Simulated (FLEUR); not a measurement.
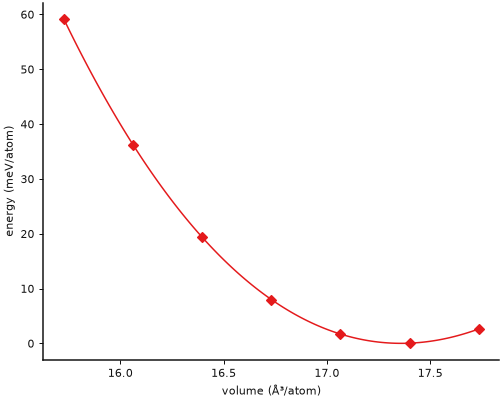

The picture above shows the energy against volume for Ti, space group Fm-3m (No. 225).

Cell as given: a = 2.871 Å, b = 2.871 Å, c = 2.871 Å, α = 60.00°, β = 60.00°, γ = 60.00°; 1 atom.

Computed with FLEUR MaX-R8.1 (later development tree): all-electron LAPW DFT, no spin polarisation; energies at scaled volumes of the given cell, shape and fractions fixed, counted from the fit's minimum, third-order Birch-Murnaghan fit. Level: PBE.

```
         setting                         value
          k mesh                      11×11×11
     occupations                   Fermi–Dirac
  smearing width                       0.05 eV
      potentials                  all electron
program settings  basis FLAPW, kmax 3.8 1/bohr
```

Tabulate the plotted points.

| volume (Å³/atom) | energy (meV/atom) |
| --- | --- |
| 15.73 | 59.11 |
| 16.06 | 36.19 |
| 16.40 | 19.40 |
| 16.73 | 7.95 |
| 17.07 | 1.68 |
| 17.40 | 0.06 |
| 17.73 | 2.62 |
